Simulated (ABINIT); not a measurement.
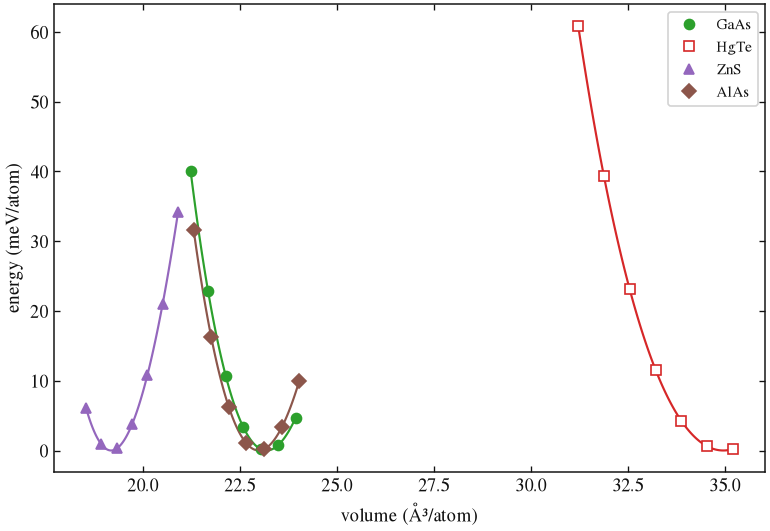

How it was computed, with ABINIT 10.8.3: plane-wave DFT, no spin polarisation; energies at scaled volumes of the given cell, shape and fractions fixed, counted from the fit's minimum, third-order Birch-Murnaghan fit. Level: revPBE with D3.

- occupations: Fermi–Dirac
- smearing width: 0.05 eV
- potentials: JTH PAW PBE v2.0

Energy against volume, with one curve for each compound, for AlAs, GaAs, HgTe and ZnS (all in space group F-43m (No. 216)).

Settings that differ: GaAs: wave cutoff 463 eV, k mesh 8×8×8; HgTe: wave cutoff 544 eV, k mesh 7×7×7; ZnS: wave cutoff 544 eV, k mesh 9×9×9; AlAs: wave cutoff 544 eV, k mesh 8×8×8.

The fitted equilibrium volumes, smallest first, are ZnS 19.187, AlAs 22.991, GaAs 23.192, HgTe 34.962 Å³/atom. The fitted bulk moduli, smallest first, are HgTe 38.0, GaAs 65.9, AlAs 72.7, ZnS 83.7 GPa.

Keep in mind: pressures at fixed basis lie under the slope of the energies; spin-orbit coupling left out, heavy elements (HgTe); the cutoff is too low for a sound stress, which is left out (ZnS).

Time and hardware: 4 timed runs behind this (revPBE+D3 equation of state; inputs of 2 atoms) took 53 s to 5.1 min of wall time each, on one thread of various AMD EPYC, Arm Neoverse and Intel Xeon processors. Launch command: `abinit run.abi > log 2>&1`. The hosts were shared, so the times are rough.
